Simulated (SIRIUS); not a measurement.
# KBr (Fm-3m) in SIRIUS: further runs

The runs below take KBr through equation of state, with RPBE.

All numbers are computed with SIRIUS 7.12.0; they aren't measurements. Logs are shortened: lines on timing, memory, paths and dates and some standing lists are left out, and cuts for length are marked. The log counts tension as positive stress, the text compression.

## 1. Starting point

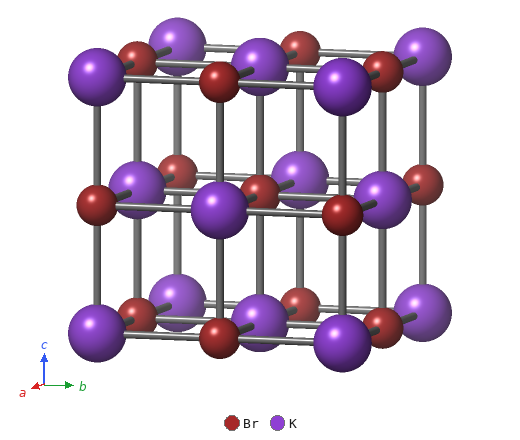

The structure, seen slightly off an axis (bromine red, potassium purple).

## 2. Equation of state, RPBE, 33.78 Å³/atom (volume scaled by 0.94)

sirius.json

```json
{
  "control": {
    "processing_unit": "cpu",
    "std_evp_solver_name": "lapack",
    "gen_evp_solver_name": "lapack",
    "verbosity": 2,
    "print_forces": false,
    "ortho_rf": true,
    "use_second_variation": true,
    "rmt_max": 3.0,
    "num_bands_to_print": 23,
    "save_wf": true
  },
  "parameters": {
    "electronic_structure_method": "full_potential_lapwlo",
    "xc_functionals": ["XC_GGA_X_RPBE", "XC_GGA_C_PBE"],
    "core_relativity": "dirac",
    "valence_relativity": "iora",
    "num_fv_states": 23,
    "smearing": "fermi_dirac",
    "smearing_width": 0.0018374661,
    "pw_cutoff": 20,
    "gk_cutoff": 3.5,
    "lmax_apw": 10,
    "lmax_rho": 8,
    "lmax_pot": 8,
    "num_mag_dims": 0,
    "auto_rmt": 0,
    "ngridk": [7, 7, 7],
    "shiftk": [0, 0, 0],
    "num_dft_iter": 80,
    "energy_tol": 1e-07,
    "density_tol": 1e-05,
    "use_symmetry": true
  },
  "settings": {"tol_ne": 1e-10},
  "iterative_solver": {"type": "exact"},
  "mixer": {"type": "anderson", "beta": 0.5, "max_history": 8},
  "unit_cell": {
    "lattice_vectors": [[0.0, 6.1087932212, 6.1087932212], [6.1087932212, 0.0, 6.1087932212], [6.1087932212, 6.1087932212, 0.0]],
    "atom_types": ["Br", "K"],
    "atom_files": {"Br": "Br.json", "K": "K.json"},
    "atoms": {"Br": [[0.5, 0.5, 0.5]], "K": [[0.0, 0.0, 0.0]]}
  }
}
```

Br.json

```json
{
  "name": "bromine",
  "symbol": "Br",
  "number": 35,
  "mass": 79.904,
  "rmin": 1e-06,
  "rmt": 2.4,
  "nrmt": 800,
  "rinf": 12.55,
  "core": "1s2s2p3s",
  "valence": [
    {"basis": [{"enu": -0.21, "dme": 0, "n": 0, "auto": 0}, {"enu": -0.21, "dme": 1, "n": 0, "auto": 0}]},
    {"l": 0, "n": 1, "basis": [{"enu": -0.2855, "dme": 0, "n": 0, "auto": 0}]},
    {"l": 1, "n": 2, "basis": [{"enu": -0.11, "dme": 0, "n": 0, "auto": 0}]},
    {"l": 2, "n": 3, "basis": [{"enu": -0.11, "dme": 0, "n": 0, "auto": 0}]},
    {"l": 3, "n": 4, "basis": [{"enu": -0.11, "dme": 0, "n": 0, "auto": 0}]}
  ],
  "lo": [
    {
      "l": 0,
      "basis": [{"enu": -0.2855, "dme": 0, "n": 0, "auto": 0}, {"enu": -0.2855, "dme": 1, "n": 0, "auto": 0}]
    },
    {
      "l": 0,
      "basis": [{"enu": -0.2855, "dme": 1, "n": 0, "auto": 0}, {"enu": -0.2855, "dme": 2, "n": 0, "auto": 0}]
    },
    {
      "l": 0,
      "basis": [{"enu": -0.2855, "dme": 0, "n": 0, "auto": 0}, {"enu": 1.7978, "dme": 0, "n": 0, "auto": 0}]
    },
    {"l": 1, "basis": [{"enu": -0.11, "dme": 0, "n": 0, "auto": 0}, {"enu": -0.11, "dme": 1, "n": 0, "auto": 0}]},
    {"l": 1, "basis": [{"enu": -0.11, "dme": 1, "n": 0, "auto": 0}, {"enu": -0.11, "dme": 2, "n": 0, "auto": 0}]},
    {
      "l": 1,
      "basis": [{"enu": -6.1736, "dme": 0, "n": 3, "auto": 1}, {"enu": -6.1736, "dme": 1, "n": 3, "auto": 1}]
    },
    {
      "l": 1,
      "basis": [{"enu": -0.11, "dme": 0, "n": 0, "auto": 0}, {"enu": 2.2858, "dme": 0, "n": 0, "auto": 0}]
    },
    {"l": 2, "basis": [{"enu": -0.11, "dme": 0, "n": 0, "auto": 0}, {"enu": -0.11, "dme": 1, "n": 0, "auto": 0}]},
    {
      "l": 2,
      "basis": [{"enu": -2.2802, "dme": 0, "n": 3, "auto": 1}, {"enu": -2.2802, "dme": 1, "n": 3, "auto": 1}]
    },
    {
      "l": 2,
      "basis": [{"enu": -2.2802, "dme": 1, "n": 3, "auto": 1}, {"enu": -0.11, "dme": 0, "n": 0, "auto": 0}]
    },
    {
      "l": 2,
      "basis": [{"enu": -0.11, "dme": 0, "n": 0, "auto": 0}, {"enu": 3.5011, "dme": 0, "n": 0, "auto": 0}]
    },
    {"l": 3, "basis": [{"enu": -0.11, "dme": 0, "n": 0, "auto": 0}, {"enu": -0.11, "dme": 1, "n": 0, "auto": 0}]},
    {
      "l": 3,
      "basis": [{"enu": -0.11, "dme": 0, "n": 0, "auto": 0}, {"enu": 2.9108, "dme": 0, "n": 0, "auto": 0}]
    }
  ],
  "free_atom": [... radial grid and density of the free atom, the start of the SCF ...]
}
```

K.json

```json
{
  "name": "potassium",
  "symbol": "K",
  "number": 19,
  "mass": 39.0983,
  "rmin": 1e-06,
  "rmt": 2.4,
  "nrmt": 800,
  "rinf": 22.7,
  "core": "1s2s2p",
  "valence": [
    {"basis": [{"enu": -0.21, "dme": 0, "n": 0, "auto": 0}, {"enu": -0.21, "dme": 1, "n": 0, "auto": 0}]},
    {"l": 0, "n": 1, "basis": [{"enu": -0.11, "dme": 0, "n": 0, "auto": 0}]},
    {"l": 1, "n": 2, "basis": [{"enu": -0.11, "dme": 0, "n": 0, "auto": 0}]},
    {"l": 2, "n": 3, "basis": [{"enu": -0.11, "dme": 0, "n": 0, "auto": 0}]},
    {"l": 3, "n": 4, "basis": [{"enu": -0.11, "dme": 0, "n": 0, "auto": 0}]}
  ],
  "lo": [
    {"l": 0, "basis": [{"enu": -0.11, "dme": 0, "n": 0, "auto": 0}, {"enu": -0.11, "dme": 1, "n": 0, "auto": 0}]},
    {
      "l": 0,
      "basis": [{"enu": -1.3126, "dme": 0, "n": 3, "auto": 1}, {"enu": -1.3126, "dme": 1, "n": 3, "auto": 1}]
    },
    {
      "l": 0,
      "basis": [{"enu": -1.3126, "dme": 1, "n": 3, "auto": 1}, {"enu": -0.11, "dme": 0, "n": 0, "auto": 0}]
    },
    {
      "l": 0,
      "basis": [{"enu": -0.11, "dme": 0, "n": 0, "auto": 0}, {"enu": 2.6678, "dme": 0, "n": 0, "auto": 0}]
    },
    {"l": 1, "basis": [{"enu": -0.11, "dme": 0, "n": 0, "auto": 0}, {"enu": -0.11, "dme": 1, "n": 0, "auto": 0}]},
    {
      "l": 1,
      "basis": [{"enu": -0.7134, "dme": 0, "n": 3, "auto": 1}, {"enu": -0.7134, "dme": 1, "n": 3, "auto": 1}]
    },
    {
      "l": 1,
      "basis": [{"enu": -0.7134, "dme": 1, "n": 3, "auto": 1}, {"enu": -0.11, "dme": 0, "n": 0, "auto": 0}]
    },
    {
      "l": 1,
      "basis": [{"enu": -0.11, "dme": 0, "n": 0, "auto": 0}, {"enu": 3.0844, "dme": 0, "n": 0, "auto": 0}]
    },
    {"l": 2, "basis": [{"enu": -0.11, "dme": 0, "n": 0, "auto": 0}, {"enu": -0.11, "dme": 1, "n": 0, "auto": 0}]},
    {"l": 2, "basis": [{"enu": -0.11, "dme": 1, "n": 0, "auto": 0}, {"enu": -0.11, "dme": 2, "n": 0, "auto": 0}]},
    {
      "l": 2,
      "basis": [{"enu": -0.11, "dme": 0, "n": 0, "auto": 0}, {"enu": 2.5983, "dme": 0, "n": 0, "auto": 0}]
    },
    {"l": 3, "basis": [{"enu": -0.11, "dme": 0, "n": 0, "auto": 0}, {"enu": -0.11, "dme": 1, "n": 0, "auto": 0}]}
  ],
  "free_atom": [... radial grid and density of the free atom, the start of the SCF ...]
}
```

sirius_start.json

```json
{
  "control": {
    "processing_unit": "cpu",
    "std_evp_solver_name": "lapack",
    "gen_evp_solver_name": "lapack",
    "verbosity": 1,
    "print_forces": false,
    "ortho_rf": true,
    "use_second_variation": true,
    "rmt_max": 3.0,
    "num_bands_to_print": 23,
    "save_wf": false
  },
  "parameters": {
    "electronic_structure_method": "full_potential_lapwlo",
    "xc_functionals": ["XC_LDA_X", "XC_LDA_C_PW"],
    "core_relativity": "dirac",
    "valence_relativity": "iora",
    "num_fv_states": 23,
    "smearing": "fermi_dirac",
    "smearing_width": 0.0055123983,
    "pw_cutoff": 20,
    "gk_cutoff": 2.8,
    "lmax_apw": 10,
    "lmax_rho": 8,
    "lmax_pot": 8,
    "num_mag_dims": 0,
    "auto_rmt": 0,
    "ngridk": [3, 3, 3],
    "shiftk": [0, 0, 0],
    "num_dft_iter": 30,
    "energy_tol": 0.01,
    "density_tol": 0.05,
    "use_symmetry": true
  },
  "settings": {"tol_ne": 1e-10},
  "iterative_solver": {"type": "exact"},
  "mixer": {"type": "anderson", "beta": 0.5, "max_history": 8},
  "unit_cell": {
    "lattice_vectors": [[0.0, 6.1087932212, 6.1087932212], [6.1087932212, 0.0, 6.1087932212], [6.1087932212, 6.1087932212, 0.0]],
    "atom_types": ["Br", "K"],
    "atom_files": {"Br": "Br.json", "K": "K.json"},
    "atoms": {"Br": [[0.5, 0.5, 0.5]], "K": [[0.0, 0.0, 0.0]]}
  }
}
```

Potentials or basis: all-electron FP-LAPW, apw+lo standard.

Started as:

```bash
OMP_NUM_THREADS=1 sirius.scf --input=sirius_start.json --output=start.json
OMP_NUM_THREADS=1 sirius.scf --input=sirius.json --output=output.json --task=1
```

What it wrote:

```text
[info] SIRIUS version : 7.12.0
[info] number of MPI ranks           : 1
[info] MPI grid                      : 1 1
[info] maximum number of OMP threads : 1
[fft] FFT context for density and potential
[fft] =====================================
[fft]   plane wave cutoff                     : 20
[fft]   grid size                             : 60 60 60   total : 216000
[fft]   grid limits                           : -29 30   -29 30   -29 30
[fft]   number of G-vectors within the cutoff : 61719
[fft]   number of G-shells                    : 1589
[fft] FFT context for coarse grid
[fft] =====================================
[fft]   plane wave cutoff                     : 7
[fft]   grid size                             : 24 24 24   total : 13824
[fft]   grid limits                           : -11 12   -11 12   -11 12
[fft]   number of G-vectors within the cutoff : 2685
[fft]   number of G-shells                    : 97
[unit cell] lattice vectors
[unit cell]   a1 :       0.0000000000      6.1087932212      6.1087932212
[unit cell]   a2 :       6.1087932212      0.0000000000      6.1087932212
[unit cell]   a3 :       6.1087932212      6.1087932212      0.0000000000
[unit cell] reciprocal lattice vectors
[unit cell]   b1 :      -0.5142738573      0.5142738573      0.5142738573
[unit cell]   b2 :       0.5142738573     -0.5142738573      0.5142738573
[unit cell]   b3 :       0.5142738573      0.5142738573     -0.5142738573
[unit cell] unit cell volume :       455.92800586 [a.u.^3]
[unit cell] 1/sqrt(omega)    :         0.04683299
[unit cell] MT volume        :       115.81167158 (25.40%)
[unit cell] IT volume        :       340.11633428 (74.60%)
[unit cell] number of atom types : 2
[unit cell] type id : 0 symbol : Br mt_radius :   2.400000 num_atoms : 1
[... 348 lines left out ...]
[diagonalize] ik:    3   -6.069388   -6.069388   -6.069388   -2.145277   -2.145277   -2.145227   -2.145223   -2.145223   -1.033343   -0.472921   -0.424839   -0.424839   -0.413899   -0.056411   -0.025458   -0.025458    0.242516    0.302094    0.344204    0.344204    0.371110    0.371110    0.413254
[diagonalize] ik:    4   -6.069388   -6.069388   -6.069388   -2.145278   -2.145276   -2.145227   -2.145225   -2.145225   -1.033536   -0.467067   -0.424938   -0.424938   -0.421784   -0.026635   -0.014852   -0.014852    0.191702    0.255738    0.293511    0.293511    0.308037    0.324466    0.464920
[diagonalize] ...
[diagonalize] ik:   15   -6.069388   -6.069388   -6.069388   -2.145275   -2.145272   -2.145223   -2.145220   -2.145218   -1.033249   -0.462938   -0.428427   -0.426048   -0.424207   -0.041787   -0.028785   -0.024081    0.219719    0.282592    0.338095    0.345516    0.348104    0.384907    0.408746
[diagonalize] ik:   16   -6.069388   -6.069388   -6.069388   -2.145276   -2.145275   -2.145225   -2.145223   -2.145222   -1.033357   -0.468887   -0.426002   -0.425141   -0.418596   -0.045335   -0.024017   -0.023755    0.246713    0.249218    0.329511    0.336471    0.352453    0.362645    0.409233
[diagonalize] ik:   17   -6.069388   -6.069388   -6.069388   -2.145275   -2.145273   -2.145222   -2.145221   -2.145221   -1.033288   -0.468865   -0.426425   -0.425632   -0.417974   -0.047383   -0.030401   -0.026845    0.257530    0.280207    0.321354    0.349607    0.365674    0.379733    0.405166
[diagonalize] ik:   18   -6.069388   -6.069388   -6.069388   -2.145277   -2.145275   -2.145224   -2.145224   -2.145221   -1.033262   -0.464945   -0.427345   -0.426603   -0.421905   -0.042168   -0.028443   -0.027517    0.232551    0.284750    0.318802    0.352074    0.355266    0.386689    0.409363
[diagonalize] ik:   19   -6.069388   -6.069388   -6.069388   -2.145276   -2.145274   -2.145223   -2.145223   -2.145222   -1.033253   -0.466143   -0.427615   -0.426543   -0.419985   -0.038546   -0.036218   -0.028827    0.256805    0.285691    0.310486    0.334416    0.382412    0.383817    0.417345
[generate_core_charge_density] atom class : 0
[generate_core_charge_density]   n,l,k : 1 0 1  energy :        -489.03780547
[generate_core_charge_density]   n,l,k : 2 0 1  energy :         -63.36963805
[generate_core_charge_density]   n,l,k : 2 1 1  energy :         -57.02405612
[generate_core_charge_density]   n,l,k : 2 1 2  energy :         -55.27821290
[generate_core_charge_density]   n,l,k : 3 0 1  energy :          -8.44662170
[generate_core_charge_density] atom class : 1
[generate_core_charge_density]   n,l,k : 1 0 1  energy :        -129.19380783
[generate_core_charge_density]   n,l,k : 2 0 1  energy :         -12.72202101
[generate_core_charge_density]   n,l,k : 2 1 1  energy :         -10.09206632
[generate_core_charge_density]   n,l,k : 2 1 2  energy :          -9.98576512
[find] Total energy                   :   -3209.26722219 (Ha),   -6418.53444438 (Ry)
[... 22 lines left out ...]
[find] valence_eval_sum               :     -63.42508700
[find] core_eval_sum                  :   -1800.63944199
[find] kinetic energy                 :    3278.65852929
[find] enuc                           :   -3872.14453641
[find] <rho|V^{XC}>                   :    -163.57412079
[find] <rho|E^{XC}>                   :    -126.20677901
[find] <mag|B^{XC}>                   :       0.00000000
[find] <rho|V^{H}>                    :   -4979.14893944
[find] smearing (-TS)                 :       0.00000000
[find] SCF correction                 :       0.00002085
[find] Total energy                   :   -3209.26723500 (Ha),   -6418.53447001 (Ry)
[find] Free energy (E-TS)             :   -3209.26723500 (Ha),   -6418.53447001 (Ry)
[find] band gap (eV)                  :       4.95475572
[find] Efermi                         :       0.06435392
[find] iteration : 7, RMS (target) : 2.1061e-06 (1.0000e-05) , energy difference (target) : 1.8765e-08 (1.0000e-07)
[find] converged after 8 SCF iterations!
[find] Charges and magnetic moments
[find] --------------------------------------------------------------------------------
[find] atom      charge    core leakage
[find] --------------------------------------------------------------------------------
[find]    0   33.570784    1.038658e-06
[find]    1   17.610136    1.149114e-07
[find] total core leakage    : 1.15356947e-06
[find] interstitial charge   : 2.819078
[find] total charge          : 53.999998
[find] Energy
[find] --------------------------------------------------------------------------------
[find] valence_eval_sum               :     -63.42508700
[find] core_eval_sum                  :   -1800.63944199
[find] kinetic energy                 :    3278.65852929
[find] enuc                           :   -3872.14453641
[find] <rho|V^{XC}>                   :    -163.57412079
[find] <rho|E^{XC}>                   :    -126.20677901
[find] <mag|B^{XC}>                   :       0.00000000
[find] <rho|V^{H}>                    :   -4979.14893944
[find] smearing (-TS)                 :       0.00000000
[find] SCF correction                 :       0.00002085
[find] Total energy                   :   -3209.26723500 (Ha),   -6418.53447001 (Ry)
[find] Free energy (E-TS)             :   -3209.26723500 (Ha),   -6418.53447001 (Ry)
[find] band gap (eV)                  :       4.95475572
[find] Efermi                         :       0.06435392
```

Run time: 46 s. Hardware: 1 thread of Arm Neoverse V2, shared host; peak memory 0.5 GiB.

What came out:

* Free energy: -87328.6103 eV
* Band gap on the k mesh: 4.95 eV, direct
* All electrons inside the program's atomic spheres: Br 33.57; K 17.61 (radii Br 2.4, K 2.4 bohr)

## 3. Equation of state, RPBE, 34.50 Å³/atom (volume scaled by 0.96)

Changes to sirius.json since step 2:

```diff
@@ -39,3 +39,3 @@
   "unit_cell": {
-    "lattice_vectors": [[0.0, 6.1087932212, 6.1087932212], [6.1087932212, 0.0, 6.1087932212], [6.1087932212, 6.1087932212, 0.0]],
+    "lattice_vectors": [[0.0, 6.1518143091, 6.1518143091], [6.1518143091, 0.0, 6.1518143091], [6.1518143091, 6.1518143091, 0.0]],
     "atom_types": ["Br", "K"],
```

Br.json is that of step 2.

K.json is that of step 2.

Changes to sirius_start.json since step 2:

```diff
@@ -39,3 +39,3 @@
   "unit_cell": {
-    "lattice_vectors": [[0.0, 6.1087932212, 6.1087932212], [6.1087932212, 0.0, 6.1087932212], [6.1087932212, 6.1087932212, 0.0]],
+    "lattice_vectors": [[0.0, 6.1518143091, 6.1518143091], [6.1518143091, 0.0, 6.1518143091], [6.1518143091, 6.1518143091, 0.0]],
     "atom_types": ["Br", "K"],
```

Potentials or basis: all-electron FP-LAPW, apw+lo standard.

Started as:

```bash
OMP_NUM_THREADS=1 sirius.scf --input=sirius_start.json --output=start.json
OMP_NUM_THREADS=1 sirius.scf --input=sirius.json --output=output.json --task=1
```

It took 47 s on 1 thread of Arm Neoverse V2, shared host; peak memory 0.5 GiB.

Results (log left out):

* Free energy: -87328.6392 eV
* Band gap on the k mesh: 4.89 eV, direct
* All electrons inside the program's atomic spheres: Br 33.57; K 17.61 (radii Br 2.4, K 2.4 bohr)

## 4. Equation of state, RPBE, 35.22 Å³/atom (volume scaled by 0.98)

Changes to sirius.json since step 3:

```diff
@@ -39,3 +39,3 @@
   "unit_cell": {
-    "lattice_vectors": [[0.0, 6.1518143091, 6.1518143091], [6.1518143091, 0.0, 6.1518143091], [6.1518143091, 6.1518143091, 0.0]],
+    "lattice_vectors": [[0.0, 6.1942419556, 6.1942419556], [6.1942419556, 0.0, 6.1942419556], [6.1942419556, 6.1942419556, 0.0]],
     "atom_types": ["Br", "K"],
```

Br.json is that of step 3.

K.json is that of step 3.

Changes to sirius_start.json since step 3:

```diff
@@ -39,3 +39,3 @@
   "unit_cell": {
-    "lattice_vectors": [[0.0, 6.1518143091, 6.1518143091], [6.1518143091, 0.0, 6.1518143091], [6.1518143091, 6.1518143091, 0.0]],
+    "lattice_vectors": [[0.0, 6.1942419556, 6.1942419556], [6.1942419556, 0.0, 6.1942419556], [6.1942419556, 6.1942419556, 0.0]],
     "atom_types": ["Br", "K"],
```

Started as:

```bash
OMP_NUM_THREADS=1 sirius.scf --input=sirius_start.json --output=start.json
OMP_NUM_THREADS=1 sirius.scf --input=sirius.json --output=output.json --task=1
```

It took 49 s on 1 thread of Arm Neoverse V2, shared host; peak memory 0.51 GiB.

Results (log left out):

- Free energy: -87328.6638 eV
- Band gap on the k mesh: 4.83 eV, direct
- All electrons inside the program's atomic spheres: Br 33.56; K 17.60 (radii Br 2.4, K 2.4 bohr)

Caveat: an odd mesh through Γ misses points on the zone boundary, where band edges often lie.

(Continued in part 2 of 2.)
